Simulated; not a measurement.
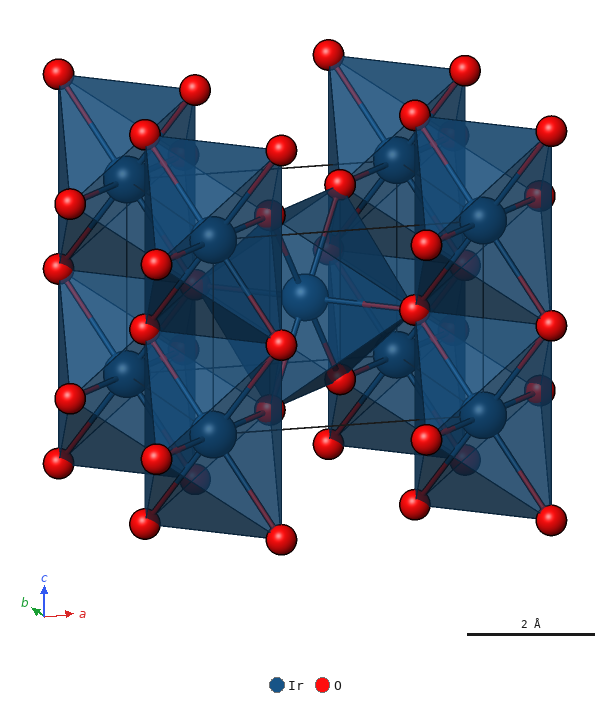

Figure 1. The structure as given in the input (polyhedral view of the cell of the calculation, seen slightly off an axis; polyhedra are completed across the faces of the cell).

## Single-point calculation of IrO2

System: IrO2 (P4₂/mnm, 6 atoms in the cell).
Method: DFT, r2SCAN, plane waves, PAW, no spin polarisation.

The structure derives from an entry of the Crystallography Open Database.

### Input file
```yaml
crystal:
  lattice:
    - [4.4873083952, 0.0, 0.0]
    - [0.0, 4.4873083952, 0.0]
    - [0.0, 0.0, 3.1614818336]
  atoms:
    - { symbol: Ir, position: [0.0, 0.0, 0.0] }
    - { symbol: Ir, position: [0.5, 0.5, 0.5] }
    - { symbol: O, position: [0.3085676832, 0.3085676832, 0.0] }
    - { symbol: O, position: [0.1914323168, 0.8085676832, 0.5] }
    - { symbol: O, position: [0.6914323168, 0.6914323168, 0.0] }
    - { symbol: O, position: [0.8085676832, 0.1914323168, 0.5] }
basis:
  ecutwfc: 500
  ecutrho_ratio: 4
kpoints:
  mp_grid: { grid: [8, 8, 12] }
hamiltonian:
  xc: r2scan
scf:
  occupations: { method: methfessel_paxton, width: 0.01 }
output:
  forces: true
  eigenvalues: true
  stress: true
```

Run on 2 threads of Arm Neoverse V1, 112 GiB of memory available, shared host.

Run as:
```bash
dft run input.yaml --threads 2 --pin off --max-ram 5120MiB --backend cpu --events-out ev --progress --plain --runs-dir out
```

### Log
```
Engine: dft, aarch64-unknown-linux-gnu
Pseudopotentials: kind: paw
Pseudopotential: Ir, paw, valence charge 17, recommended cutoff 500 eV (meta_gga), Ir.paw
Pseudopotential: O, paw, valence charge 6, recommended cutoff 500 eV (meta_gga), O.paw
Functional definition: r2SCAN
  parameter k0 = 0.174
  parameter k1 = 0.065
  parameter a1 = 4.9479
  exchange = r2scan_x(k0 = k0, k1 = k1, a1 = a1)
  correlation = r2scan_c
Crystal: 6 atoms, lattice volume = 63.659 Å³
Basis set: ecut = 500 eV, 1583 PW (Γ), exchange–correlation on 144×144×96 points (64 copies of the dense FFT grid, shifted against one another)
Bands: 35, of which v1, the nominal top of the filled ones, is band 29 counted from 1 (28 counted from 0)
Symmetry: 16 space group operations
Space group: P42/mnm (ITA 136), of the structure as read, at distance tolerance 4.0e-5 Å
k-points: 105 of 768
Non-local potential: Ir, projectors of the file, l = 0: 3, l = 1: 2, l = 2: 2, l = 3: 1
Non-local potential: O, projectors of the file, l = 0: 2, l = 1: 2, l = 2: 1
PAW form: soft (Blöchl's): semilocal exchange-correlation on the pseudo side does not see the compensation charge
PAW frozen core: Ir, regenerated for the run's functional (the file was generated under x = pbe(κ = 0.804, μ = 0.2195149727645171), c = pbe(β = 0.06672455060314922))
PAW frozen core: O, regenerated for the run's functional (the file was generated under x = pbe(κ = 0.804, μ = 0.2195149727645171), c = pbe(β = 0.06672455060314922))
PAW one-centre angular grid: Ir, 590 points (default); XC on 160 Gauss nodes
PAW one-centre angular grid: O, 302 points (default); XC on 160 Gauss nodes
Initial density: superposition of atomic densities (neutral atoms: chi_scale 0, normalization atom), corrected by the library's trained network
Initial wavefunctions: pseudopotential atomic-orbital guess
Functional: x = r2scan, c = r2scan; τ floored in thin density (d = 2e-4 eV/Å³)
SCF iter   1: F=—  HF=-26166.879640 eV  |F-HF|=—  |Δ(HF+E_count)|=         —  Δρ=9.60e-3  dr2=1.44e-2  dr2_τ=5.50e-1  ethr=1.77e-3  ⟨swp⟩=6.1  Hψ=13987  notcnv=0
preconditioner: auto → LDOS  [insulator: Δε(μ)=0.012 eV  Ē_g=11.788 eV  σ=0.010 eV  W_gap=0.63  n_scr=18 (ndim 8)  ℏωp=30.2 eV  f_vac=0.027  D(μ)=5.66/eV (n_scr^D=68)  ε∞_Penn≈7.5  β→1.0]
SCF iter   2: F=—  HF=-26167.077206 eV  |F-HF|=—  |Δ(HF+E_count)|=   1.98e-1  S|Δr|=    0.00e0  Δρ=3.21e-3  dr2=5.14e-3  dr2_τ=5.32e-4  ethr=2.48e-5  ⟨swp⟩=3.0  Hψ=8430  notcnv=0  defer=116
SCF iter   3: F=—  HF=-26167.076823 eV  |F-HF|=—  |Δ(HF+E_count)|=   3.83e-4  S|Δr|=    0.00e0  Δρ=1.51e-3  dr2=6.22e-4  dr2_τ=1.38e-4  ethr=8.85e-6  ⟨swp⟩=2.0  Hψ=5949  notcnv=0  defer=11
automatic band count: iteration 3 solves 34 bands in place of 35: the levels show a gap, and the empty bands left out lie too high to hold charge; the band table lists the bands solved (type scf.n_extra_bands for more)
SCF iter   4: F=—  HF=-26167.076911 eV  |F-HF|=—  |Δ(HF+E_count)|=   8.81e-5  S|Δr|=    0.00e0  Δρ=1.00e-3  dr2=6.12e-4  dr2_τ=1.94e-5  ethr=1.07e-6  ⟨swp⟩=2.2  Hψ=5533  notcnv=0  defer=11
SCF iter   5: F=—  HF=-26167.076805 eV  |F-HF|=—  |Δ(HF+E_count)|=   1.06e-4  S|Δr|=    0.00e0  Δρ=4.07e-4  dr2=1.07e-4  dr2_τ=4.11e-6  ethr=1.05e-6  ⟨swp⟩=1.8  Hψ=4895  notcnv=0  defer=11
SCF iter   6: F=—  HF=-26167.076784 eV  |F-HF|=—  |Δ(HF+E_count)|=   2.12e-5  S|Δr|=    0.00e0  Δρ=1.03e-4  dr2=7.39e-6  dr2_τ=4.64e-7  ethr=1.85e-7  ⟨swp⟩=2.4  Hψ=5408  notcnv=0  defer=11
SCF iter   7: F=—  HF=-26167.076785 eV  |F-HF|=—  |Δ(HF+E_count)|=   6.55e-7  S|Δr|=    0.00e0  Δρ=2.07e-5  dr2=1.71e-7  dr2_τ=5.02e-8  ethr=1.27e-8  ⟨swp⟩=2.0  Hψ=5373  notcnv=0  defer=11
SCF iter   8: F=-26167.076785 eV  HF=-26167.076785 eV  |F-HF|=9.24e-10  |Δ(HF+E_count)|=   9.12e-8  S|Δr|=    0.00e0  Δρ=3.51e-6  dr2=5.32e-9  dr2_τ=1.40e-9  ethr=1.72e-10  ⟨swp⟩=4.6  Hψ=12468  notcnv=0
SCF 1 converged in 8 iterations: F = -26167.076785 eV  dr2 = 5.32e-9
  greatest PAW one-centre occupation: 1.000 electrons in one spin orbital (limit 2), on the Ir atom at site 1 (counted from 0), in its partial waves of l = 0
SCF converged after 8 iterations
Stability not checked: this state was not tested for a lower state beside it, because cold or Methfessel-Paxton smearing, or corrected tetrahedra, fill the levels in a way that the test cannot read (fill_not_monotonic; see scf.lower_state_search)
Free energy (F): -26167.076785 eV
Harris-Foulkes:  -26167.076785 eV  (|F-HF|=9.24e-10)
Internal energy: -26167.076746 eV  (E = F + TS)
E sigma→0 (E₀):  -26167.076775 eV
Entropy (-TS):   -0.000039 eV (-0.006 meV/atom)
Fermi energy:    14.224394 eV
--- Per-component energies (eV) ---
  E_band       = -510.102009
  E_kinetic    = 1946.084775
  E_local      = -4444.394114  (includes V_loc(G=0)·N_el)
  E_nonlocal   = 339.344341
  E_hartree    = 1643.443856
  E_xc         = -798.717804
  E_vxc        = -1078.892111  (∫ρ·V_xc dr)
  E_paw        = -19138.608053  (= ΣΔE_a)
  E_vpaw       = -625.524370  (= ΣTr[D̂ρ^β])
  E_aug_tail   = 0.004241  (compensation charges beyond the density's cutoff)
  E_vtau       = 66.382688  (kinetic-family band-sum trace: ∫τ·v_τ [+ j·A + Jᵃ·Aᵃ] dr)
  E_ewald      = -5713.472437
  E_core_change = -0.761551  (= ΣΔE_core)
  E_smearing   = -0.000039  (= −TS)
  E_closure    = 0.000000  (closes the sum)
  Σ components = -26167.076785   (vs F -26167.076785, Δ=0.00e0)
--- Forces (eV/Å), atoms counted from 1 ---
  atom   1  Ir     0.00000000    -0.00000000     0.00000000
  atom   2  Ir     0.00000000     0.00000000     0.00000000
  atom   3  O      0.00689064     0.00689064     0.00000000
  atom   4  O     -0.00689064     0.00689064     0.00000000
  atom   5  O     -0.00689064    -0.00689064     0.00000000
  atom   6  O      0.00689064    -0.00689064     0.00000000
  max |Σ_I F_I| component: 8.67e-18 eV/Å
--- Stress (GPa, compression-positive) ---
        0.013455       0.000000       0.000000
        0.000000       0.013455       0.000000
        0.000000       0.000000      -0.067955
  P = ⅓ Tr σ = -0.0137 GPa (-0.137 kbar)
--- Band table (eV; the first three rows and the last of 105) ---
  k-point 0: bands = ["-81.1762", "-81.1744", "-37.5286", "-37.5286", "-37.4173", "-37.3996", "-37.2634", "-37.2634", "-8.1027", "-6.9171", "-5.8098", "-5.8098", "4.1699", "4.4023", "6.0676", "6.0777", "6.0777", "8.9225", "9.1951", "9.1951", "10.5213", "11.1725", "11.1725", "11.5511", "11.7646", "11.7646", "11.7733", "11.8308", "11.9966", "15.3702", "15.5220", "18.8874", "18.8874", "19.0525"]
  k-point 1: bands = ["-81.1760", "-81.1742", "-37.5280", "-37.5280", "-37.4248", "-37.4078", "-37.2624", "-37.2624", "-8.0352", "-6.8793", "-5.8494", "-5.8494", "4.2698", "4.4760", "6.1274", "6.1274", "6.1414", "8.6384", "9.2575", "9.2575", "10.0453", "10.6996", "10.6996", "11.6566", "11.8655", "11.8744", "12.0799", "12.2480", "12.2480", "15.4478", "15.5372", "18.6796", "18.6796", "19.2672"]
  k-point 2: bands = ["-81.1754", "-81.1738", "-37.5262", "-37.5262", "-37.4452", "-37.4300", "-37.2595", "-37.2595", "-7.8436", "-6.7798", "-5.9557", "-5.9557", "4.5590", "4.6836", "6.2683", "6.2683", "6.3608", "7.9872", "9.2236", "9.4054", "9.4054", "10.0841", "10.0841", "11.2723", "12.0234", "12.1924", "12.2775", "12.9095", "12.9095", "15.2330", "15.9680", "18.2071", "18.2071", "19.5278"]
  k-point 104: bands = ["-81.1723", "-81.1723", "-37.5239", "-37.5239", "-37.5197", "-37.5197", "-37.2479", "-37.2479", "-6.5534", "-6.5534", "-6.4721", "-6.4721", "5.8086", "5.8086", "6.1414", "6.1414", "6.6486", "6.6486", "8.4637", "8.4637", "9.7085", "9.7085", "10.8659", "10.8659", "12.2678", "12.2678", "12.9775", "12.9775", "13.7365", "13.7365", "16.8967", "16.8967", "17.9306", "17.9306"]
```

### Summary

| quantity | value |
| --- | --- |
| outcome | converged |
| space group (tolerance 0.01 Å) | P4₂/mnm (136) |
| electrons treated | 58 |
| free energy | −26167.0768 eV |
| Fermi energy | 14.224 eV |
| gap on the k-point mesh | none (metallic) |
| pressure | −0.01 GPa |
| largest force (length of the vector) | 0.010 eV/Å |
| wall time | 17 s (CPU time 34 s) |
| peak memory | 0.61 GiB |

Settings chosen away from the usual ones: scf.occupations.method set to methfessel_paxton (from gaussian); scf.occupations.width set to 0.01 (from 0.1); basis.ecutrho_ratio set to 4. Spin–orbit coupling is left out, which matters for Ir.
